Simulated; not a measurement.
## Geometry relaxation of SiO2 (part 1 of 2)

System: SiO2 (P1, 24 atoms in the cell).
Method: DFT PBE, scalar-relativistic, plane waves, PAW, no spin polarisation.

The structure derives from a Materials Project entry. It belongs to a series of runs on one base structure; here: the perfect supercell shaken and relaxed. Figures and captions count atoms from 1; the log counts them from 0 in places.

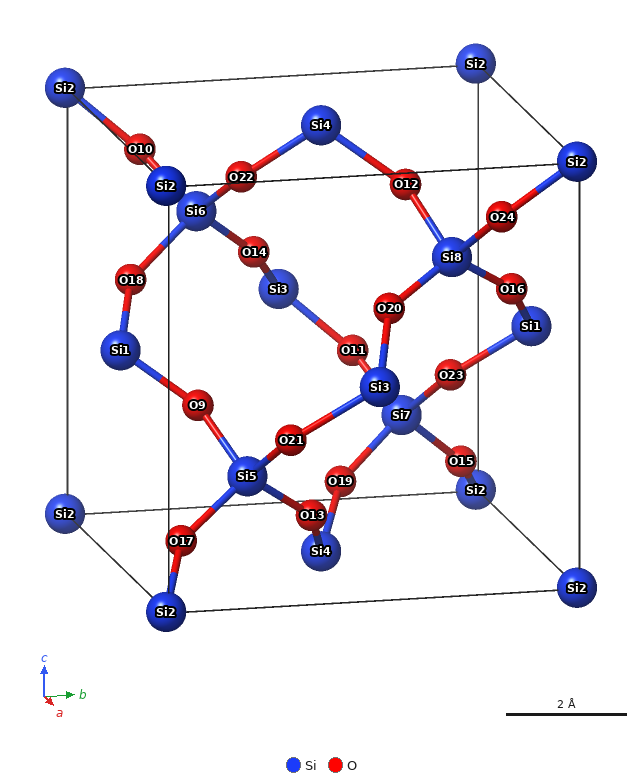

**Figure 1.** The structure as given in the input (ball-and-stick view of the cell of the calculation, seen slightly off an axis; atoms are numbered from 1 in the order of the input). An atom can appear more than once, as a periodic image.

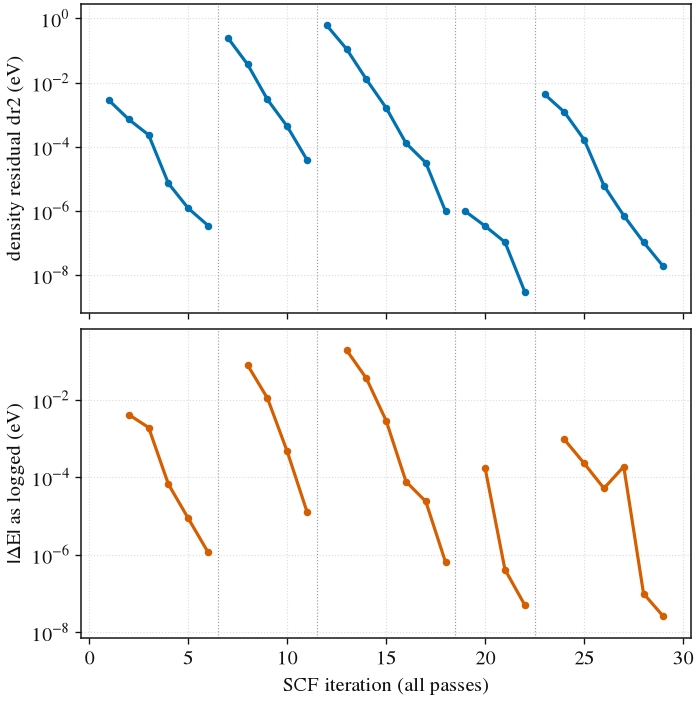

**Figure 2.** Convergence of the self-consistent field: density residual dr2 and size of the energy change against the SCF iteration. The dotted lines part the SCF passes of the relaxation: geometry steps, rejected trials and re-solves on a re-selected basis. The 5 passes take 4 to 7 iterations each, 29 in all.

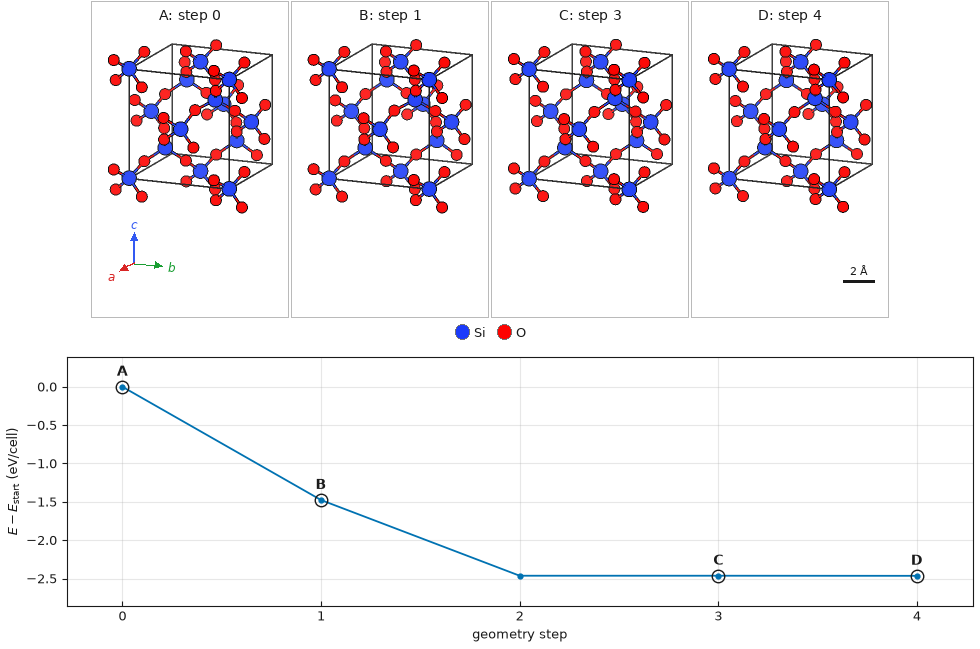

**Figure 3.** Frames of the relaxation (ball-and-stick view of the cell of the calculation, with bonded neighbours outside it, seen slightly off an axis) above the curves, on which the letters mark them (the first geometry is step 0 here and step 1 in the log).

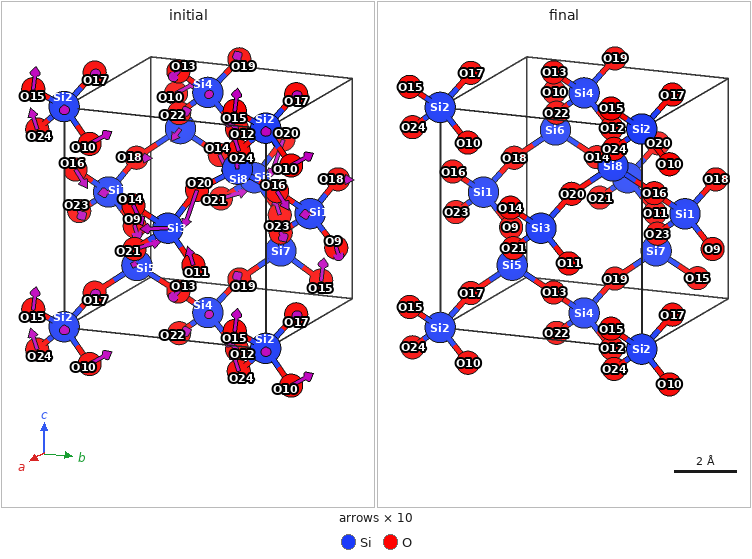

**Figure 4.** Before (left) and after (right) the relaxation, at one scale (ball-and-stick view of the cell of the calculation, with bonded neighbours outside it, seen slightly off an axis). The pink arrows give the displacements, magnified 10 times. After 4 geometry steps the energy has fallen by 2.465 eV per cell of the calculation. The largest force component goes from 7.5 to 0.0016 eV/Å. O20 moves most: 0.13 Å. Largest moves by element: O 0.13 Å, Si 0.11 Å. The cell doesn't change. Among the contacts that change: Si3–O21 1.789 → 1.626 Å, Si8–O20 1.483 → 1.626 Å, Si8–O16 1.488 → 1.626 Å, Si4–O12 1.734 → 1.626 Å. Among the angles that change: O16–Si8–O20 121.8° → 111.0°, O14–Si3–O21 100.5° → 108.7°, Si3–O14–Si6 154.7° → 146.7°. The space group (tolerance 0.01 Å) goes from P1 (No. 1) to I-42d (No. 122). (Atoms are counted from 1 in the order of the input.)

The input and output of the run follow.

Input:
```yaml
crystal:
  lattice:
    - [-5.0262973975, 5.0262973975, 0.0]
    - [5.0262973975, 5.0262973975, 0.0]
    - [0.0, 0.0, -7.3717410235]
  atoms:
    - { symbol: Si, position: [0.5021193237, 0.0054449764, 0.5019461026] }
    - { symbol: Si, position: [0.9933923616, -0.0045008755, 0.0016593023] }
    - { symbol: Si, position: [1.0011881977, 0.5136577293, 0.5019309302] }
    - { symbol: Si, position: [0.4955892216, 0.4952274902, 0.0008999715] }
    - { symbol: Si, position: [0.7512850891, 0.2527460804, 0.249593694] }
    - { symbol: Si, position: [0.2472831804, 0.2526649306, 0.7557733038] }
    - { symbol: Si, position: [0.2490891429, 0.751932358, 0.249496644] }
    - { symbol: Si, position: [0.7503866253, 0.7509344998, 0.7356895541] }
    - { symbol: O, position: [0.5891154289, 0.1723887995, 0.3833167361] }
    - { symbol: O, position: [0.0760672442, 0.1574248379, 0.8671252524] }
    - { symbol: O, position: [0.0807833155, 0.6741796728, 0.3668456702] }
    - { symbol: O, position: [0.5852555644, 0.6786243401, 0.8722346575] }
    - { symbol: O, position: [0.6779364215, 0.4269384034, 0.1312709409] }
    - { symbol: O, position: [0.1649413539, 0.4127104585, 0.632350621] }
    - { symbol: O, position: [0.1669671142, 0.916632631, 0.1127184467] }
    - { symbol: O, position: [0.6741959652, 0.9152397954, 0.6343955571] }
    - { symbol: O, position: [0.823012656, 0.0739128861, 0.1249146143] }
    - { symbol: O, position: [0.3332516462, 0.0714298518, 0.6253805404] }
    - { symbol: O, position: [0.3340725912, 0.582126285, 0.1227840373] }
    - { symbol: O, position: [0.8207533956, 0.5808202445, 0.6409696824] }
    - { symbol: O, position: [0.9255959672, 0.3158052153, 0.3708854983] }
    - { symbol: O, position: [0.4183712552, 0.3197657594, 0.8722574019] }
    - { symbol: O, position: [0.4265800323, 0.827198073, 0.3804760233] }
    - { symbol: O, position: [0.9197632967, 0.8303592981, 0.8648617601] }
basis:
  ecutwfc: 420
  xc_grid: 2
kpoints:
  mp_grid: { grid: [2, 2, 2], shift: [0.5, 0.5, 0.5] }
hamiltonian:
  xc: pbe
scf:
  occupations: { method: gaussian, width: 0.02 }
output:
  forces: true
  stress: false
  eigenvalues: true
relax:
  adjacent_minimum: "off"
  f_tol: 0.03
  max_steps: 25
```

Launch command:
```bash
dft run input.yaml --threads 8 --pin off --max-ram 16384MiB --backend cpu --events-out ev --progress --plain --runs-dir out
```

Log:
```
Engine: dft, aarch64-unknown-linux-gnu
Pseudopotentials: kind: paw
Pseudopotential: Si, paw, valence charge 4, recommended cutoff 420 eV (normal), Si.paw
Pseudopotential: O, paw, valence charge 6, recommended cutoff 420 eV (normal), O.paw
Functional definition: PBE
  parameter kappa = 0.804
  parameter beta = 0.06672455060314922
  exchange = pbe_x(kappa = kappa, mu = beta*pi^2/3)
  correlation = pbe_c(beta = beta)
Crystal: 24 atoms, lattice volume = 372.474 Å³
Basis set: ecut = 420 eV, 7285 PW (Γ), exchange–correlation on 96×96×100 points (8 copies of the dense FFT grid, shifted against one another)
Bands: 88, of which v1, the nominal top of the filled ones, is band 64 counted from 1 (63 counted from 0)
Symmetry: 1 space group operations
Space group: P1 (ITA 1), of the structure as read, at distance tolerance 7.2e-5 Å
k-points: 4 of 8 (time reversal used)
Non-local potential: Si, projectors of the file, l = 0: 2, l = 1: 2, l = 2: 2
Non-local potential: O, projectors of the file, l = 0: 2, l = 1: 2, l = 2: 1
PAW form: soft (Blöchl's): semilocal exchange-correlation on the pseudo side does not see the compensation charge
PAW one-centre angular grid: Si, 110 points (default); XC on 64 Gauss nodes
PAW one-centre angular grid: O, 110 points (default); XC on 64 Gauss nodes
Initial density: superposition of atomic densities (neutral atoms: chi_scale 0, normalization atom), corrected by the library's trained network
Initial wavefunctions: pseudopotential atomic-orbital guess
Functional: x = pbe(κ = 0.804, μ = 0.2195149727645171), c = pbe(β = 0.06672455060314922)
SCF iter   1: F=—  HF=-14190.364660 eV  |F-HF|=—  |Δ(HF+E_count)|=         —  Δρ=1.23e-3  dr2=2.79e-3  ethr=1.77e-3  ⟨swp⟩=7.0  Hψ=1747  notcnv=0  defer=51
preconditioner: auto → Resta (q_TF=auto, 2.283 Å⁻¹)  ε∞=2.8  [insulator: Δε(μ)=5.793 eV  Ē_g=16.251 eV  σ=0.020 eV  W_gap=1.00  n_scr=80 (ndim 8)  ℏωp=21.8 eV  f_vac=0.263  D(μ)=0.00/eV (n_scr^D=0)  ε∞_Penn≈2.8]
SCF iter   2: F=—  HF=-14190.368811 eV  |F-HF|=—  |Δ(HF+E_count)|=   4.15e-3  Δρ=6.53e-4  dr2=7.13e-4  ethr=2.18e-6  ⟨swp⟩=3.0  Hψ=682  notcnv=0  defer=77
SCF iter   3: F=—  HF=-14190.370738 eV  |F-HF|=—  |Δ(HF+E_count)|=   1.93e-3  Δρ=2.88e-4  dr2=2.35e-4  ethr=5.57e-7  ⟨swp⟩=2.0  Hψ=549  notcnv=0  defer=77
iter 4 did not close the SCF: its close was put off for the readings that it lacked (scf_convergence_deferred on its scf_iter line)
SCF iter   4: F=-14190.370812 eV  HF=-14190.370804 eV  |F-HF|=8.62e-6  |Δ(HF+E_count)|=   6.62e-5  Δρ=5.01e-5  dr2=7.25e-6  ethr=1.84e-7  ⟨swp⟩=2.0  Hψ=527  notcnv=0  defer=77
iter 5 did not close the SCF: its close was put off for the readings that it lacked (scf_convergence_deferred on its scf_iter line)
SCF iter   5: F=-14190.370813 eV  HF=-14190.370813 eV  |F-HF|=8.07e-7  |Δ(HF+E_count)|=   8.75e-6  Δρ=1.83e-5  dr2=1.22e-6  ethr=5.67e-9  ⟨swp⟩=2.0  Hψ=467  notcnv=0  defer=77
SCF iter   6: F=-14190.370814 eV  HF=-14190.370814 eV  |F-HF|=1.84e-7  |Δ(HF+E_count)|=   1.17e-6  Δρ=1.12e-5  dr2=3.53e-7  ethr=9.54e-10  ⟨swp⟩=13.0  Hψ=1878  notcnv=0
SCF 1 converged in 6 iterations: F = -14190.370814 eV  dr2 = 3.53e-7
  greatest PAW one-centre occupation: 0.870 electrons in one spin orbital (limit 2), on the O atom at site 19 (counted from 0), in its partial waves of l = 0
relax step   1: F+E_penalty+E_count = -14190.37081361 eV  Δ(F+E_penalty+E_count) = +0.000e0 eV  max|allowed force component| = 7.516e0 eV/Å  Δτ_max = 0.0000 Å  (6 SCF iters, dr2 threshold 2.25e-5 eV, accepted)
Initial density: handed on by an earlier stage of this run
Initial wavefunctions: those handed on with the density
iter 1 solved again at ethr=1.87e-4 eV; its pass at ethr=3.10e-3 eV (dr2=2.39e-1 eV) is discarded
SCF iter   1: F=—  HF=-14191.937729 eV  |F-HF|=—  |Δ(HF+E_count)|=         —  Δρ=7.74e-3  dr2=2.49e-1  ethr=1.87e-4  ⟨swp⟩=1.0  Hψ=1098  notcnv=0  defer=80
preconditioner: auto → Resta (q_TF=auto, 2.283 Å⁻¹)  ε∞=2.8  [insulator: Δε(μ)=6.059 eV  Ē_g=16.330 eV  σ=0.020 eV  W_gap=1.00  n_scr=80 (ndim 8)  ℏωp=21.8 eV  f_vac=0.262  D(μ)=0.00/eV (n_scr^D=0)  ε∞_Penn≈2.8]
SCF iter   2: F=—  HF=-14191.858874 eV  |F-HF|=—  |Δ(HF+E_count)|=   7.89e-2  Δρ=3.20e-3  dr2=3.70e-2  ethr=1.87e-4  ⟨swp⟩=3.0  Hψ=580  notcnv=0  defer=80
SCF iter   3: F=—  HF=-14191.847811 eV  |F-HF|=—  |Δ(HF+E_count)|=   1.11e-2  Δρ=1.05e-3  dr2=2.99e-3  ethr=2.89e-5  ⟨swp⟩=3.0  Hψ=576  notcnv=0  defer=80
SCF iter   4: F=—  HF=-14191.847345 eV  |F-HF|=—  |Δ(HF+E_count)|=   4.66e-4  Δρ=3.34e-4  dr2=4.32e-4  ethr=2.33e-6  ⟨swp⟩=2.0  Hψ=502  notcnv=0  defer=80
SCF iter   5: F=-14191.847357 eV  HF=-14191.847358 eV  |F-HF|=1.34e-6  |Δ(HF+E_count)|=   1.29e-5  Δρ=9.81e-5  dr2=3.93e-5  ethr=7.81e-8  ⟨swp⟩=14.5  Hψ=2302  notcnv=0
SCF 2 converged in 5 iterations: F = -14191.847357 eV  dr2 = 3.93e-5
  greatest PAW one-centre occupation: 0.865 electrons in one spin orbital (limit 2), on the O atom at site 19 (counted from 0), in its partial waves of l = 0
relax step   2: F+E_penalty+E_count = -14191.84735704 eV  Δ(F+E_penalty+E_count) = -1.477e0 eV  max|allowed force component| = 4.494e0 eV/Å  Δτ_max = 0.0620 Å  (5 SCF iters, dr2 threshold 1.00e-4 eV, accepted)
iter 1 solved again at ethr=4.57e-4 eV; its pass at ethr=3.10e-3 eV (dr2=5.85e-1 eV) is discarded
SCF iter   1: F=—  HF=-14193.065320 eV  |F-HF|=—  |Δ(HF+E_count)|=         —  Δρ=1.22e-2  dr2=6.04e-1  ethr=4.57e-4  ⟨swp⟩=1.0  Hψ=1276  notcnv=0  defer=80
preconditioner: auto → Resta (q_TF=auto, 2.283 Å⁻¹)  ε∞=2.8  [insulator: Δε(μ)=6.570 eV  Ē_g=16.439 eV  σ=0.020 eV  W_gap=1.00  n_scr=80 (ndim 8)  ℏωp=21.8 eV  f_vac=0.263  D(μ)=0.00/eV (n_scr^D=0)  ε∞_Penn≈2.8]
SCF iter   2: F=—  HF=-14192.872888 eV  |F-HF|=—  |Δ(HF+E_count)|=   1.92e-1  Δρ=5.14e-3  dr2=1.12e-1  ethr=4.57e-4  ⟨swp⟩=3.0  Hψ=473  notcnv=0  defer=80
SCF iter   3: F=—  HF=-14192.837114 eV  |F-HF|=—  |Δ(HF+E_count)|=   3.58e-2  Δρ=2.03e-3  dr2=1.26e-2  ethr=8.77e-5  ⟨swp⟩=3.0  Hψ=632  notcnv=0  defer=80
SCF iter   4: F=—  HF=-14192.834237 eV  |F-HF|=—  |Δ(HF+E_count)|=   2.88e-3  Δρ=5.62e-4  dr2=1.63e-3  ethr=9.82e-6  ⟨swp⟩=2.0  Hψ=514  notcnv=0  defer=80
SCF iter   5: F=—  HF=-14192.834159 eV  |F-HF|=—  |Δ(HF+E_count)|=   7.79e-5  Δρ=1.76e-4  dr2=1.30e-4  ethr=1.28e-6  ⟨swp⟩=2.8  Hψ=479  notcnv=0  defer=80
SCF iter   6: F=—  HF=-14192.834183 eV  |F-HF|=—  |Δ(HF+E_count)|=   2.38e-5  Δρ=1.05e-4  dr2=3.20e-5  ethr=7.81e-8  ⟨swp⟩=14.8  Hψ=2312  notcnv=0
SCF iter   7: F=-14192.834183 eV  HF=-14192.834182 eV  |F-HF|=7.84e-7  |Δ(HF+E_count)|=   6.42e-7  Δρ=1.56e-5  dr2=9.66e-7  ethr=2.50e-8  ⟨swp⟩=7.0  Hψ=1434  notcnv=0
SCF 3 converged in 7 iterations: F = -14192.834183 eV  dr2 = 9.66e-7
  greatest PAW one-centre occupation: 0.861 electrons in one spin orbital (limit 2), on the O atom at site 13 (counted from 0), in its partial waves of l = 0
relax step   3: F+E_penalty+E_count = -14192.83418301 eV  Δ(F+E_penalty+E_count) = -9.868e-1 eV  max|allowed force component| = 4.161e-2 eV/Å  Δτ_max = 0.0932 Å  (7 SCF iters, dr2 threshold 1.00e-4 eV, accepted)
iter 1 solved again at ethr=7.60e-10 eV; its pass at ethr=3.10e-3 eV (dr2=9.73e-7 eV) is discarded
SCF iter   1: F=—  HF=-14192.834352 eV  |F-HF|=—  |Δ(HF+E_count)|=         —  Δρ=1.57e-5  dr2=9.73e-7  ethr=7.60e-10  ⟨swp⟩=1.0  Hψ=848  notcnv=0
preconditioner: auto → Resta (q_TF=auto, 2.283 Å⁻¹)  ε∞=2.8  [insulator: Δε(μ)=6.678 eV  Ē_g=16.431 eV  σ=0.020 eV  W_gap=1.00  n_scr=80 (ndim 8)  ℏωp=21.8 eV  f_vac=0.262  D(μ)=0.00/eV (n_scr^D=0)  ε∞_Penn≈2.8]
SCF iter   2: F=—  HF=-14192.834183 eV  |F-HF|=—  |Δ(HF+E_count)|=   1.70e-4  Δρ=8.50e-6  dr2=3.39e-7  ethr=7.60e-10  ⟨swp⟩=2.0  Hψ=528  notcnv=0
SCF iter   3: F=—  HF=-14192.834183 eV  |F-HF|=—  |Δ(HF+E_count)|=   4.16e-7  Δρ=5.39e-6  dr2=1.07e-7  ethr=2.65e-10  ⟨swp⟩=2.2  Hψ=456  notcnv=0
SCF iter   4: F=-14192.834183 eV  HF=-14192.834183 eV  |F-HF|=7.28e-10  |Δ(HF+E_count)|=   5.08e-8  Δρ=1.05e-6  dr2=3.06e-9  ethr=7.81e-11  ⟨swp⟩=6.0  Hψ=1309  notcnv=0
SCF 4 converged in 4 iterations: F = -14192.834183 eV  dr2 = 3.06e-9
relax step   4: F+E_penalty+E_count = -14192.83418321 eV  Δ(F+E_penalty+E_count) = -2.026e-7 eV  max|allowed force component| = 4.166e-2 eV/Å  Δτ_max = 0.0000 Å  (4 SCF iters, accepted)
SCF iter   1: F=—  HF=-14192.836993 eV  |F-HF|=—  |Δ(HF+E_count)|=         —  Δρ=1.34e-3  dr2=4.34e-3  ethr=9.53e-5  ⟨swp⟩=3.0  Hψ=696  notcnv=0  defer=80
preconditioner: auto → Resta (q_TF=auto, 2.283 Å⁻¹)  ε∞=2.8  [insulator: Δε(μ)=6.683 eV  Ē_g=16.438 eV  σ=0.020 eV  W_gap=1.00  n_scr=80 (ndim 8)  ℏωp=21.8 eV  f_vac=0.262  D(μ)=0.00/eV (n_scr^D=0)  ε∞_Penn≈2.8]
SCF iter   2: F=—  HF=-14192.836042 eV  |F-HF|=—  |Δ(HF+E_count)|=   9.50e-4  Δρ=7.06e-4  dr2=1.21e-3  ethr=3.39e-6  ⟨swp⟩=2.0  Hψ=660  notcnv=0  defer=80
SCF iter   3: F=—  HF=-14192.835812 eV  |F-HF|=—  |Δ(HF+E_count)|=   2.30e-4  Δρ=2.62e-4  dr2=1.67e-4  ethr=9.44e-7  ⟨swp⟩=2.0  Hψ=478  notcnv=0  defer=80
SCF iter   4: F=—  HF=-14192.835761 eV  |F-HF|=—  |Δ(HF+E_count)|=   5.19e-5  Δρ=5.97e-5  dr2=6.18e-6  ethr=1.31e-7  ⟨swp⟩=2.0  Hψ=502  notcnv=0  defer=80
SCF iter   5: F=—  HF=-14192.835571 eV  |F-HF|=—  |Δ(HF+E_count)|=   1.90e-4  Δρ=1.62e-5  dr2=7.21e-7  ethr=4.83e-9  ⟨swp⟩=2.0  Hψ=522  notcnv=0  defer=80
SCF iter   6: F=—  HF=-14192.835571 eV  |F-HF|=—  |Δ(HF+E_count)|=   1.00e-7  Δρ=6.10e-6  dr2=1.07e-7  ethr=7.81e-11  ⟨swp⟩=14.0  Hψ=2128  notcnv=0
SCF iter   7: F=-14192.835571 eV  HF=-14192.835571 eV  |F-HF|=2.83e-9  |Δ(HF+E_count)|=   2.58e-8  Δρ=2.61e-6  dr2=1.87e-8  ethr=7.81e-11  ⟨swp⟩=4.2  Hψ=1115  notcnv=0
SCF 5 converged in 7 iterations: F = -14192.835571 eV  dr2 = 1.87e-8
relax step   5: F+E_penalty+E_count = -14192.83557054 eV  Δ(F+E_penalty+E_count) = -1.387e-3 eV  max|allowed force component| = 1.633e-3 eV/Å  Δτ_max = 0.0162 Å  (7 SCF iters, accepted)
SCF converged after 7 iterations
Free energy (F): -14192.835571 eV
Harris-Foulkes:  -14192.835571 eV  (|F-HF|=2.83e-9)
Internal energy: -14192.835571 eV  (E = F + TS)
E sigma→0 (E₀):  -14192.835571 eV
Fermi energy:    3.785192 eV
--- Per-component energies (eV) ---
  E_band       = -783.751145
  E_kinetic    = 3210.654590
  E_local      = -9523.024001  (includes V_loc(G=0)·N_el)
  E_nonlocal   = 958.689679
  E_hartree    = 3537.031411
  E_xc         = -1631.024368
  E_vxc        = -1892.661231  (∫ρ·V_xc dr)
  E_paw        = -6648.814212  (= ΣΔE_a)
  E_vpaw       = -611.515720  (= ΣTr[D̂ρ^β])
  E_aug_tail   = 0.041481  (compensation charges beyond the density's cutoff)
  E_ewald      = -4096.390150
  E_smearing   = -0.000000  (= −TS)
  E_closure    = 0.000000  (closes the sum)
  Σ components = -14192.835571   (vs F -14192.835571, Δ=0.00e0)
```

Timing: the PBE relaxation behind this (24 atoms in its input) took 12 s on 8 threads of Arm Neoverse V2, with a peak memory of 0.75 GiB. The host was shared with other jobs. The program was a development build.
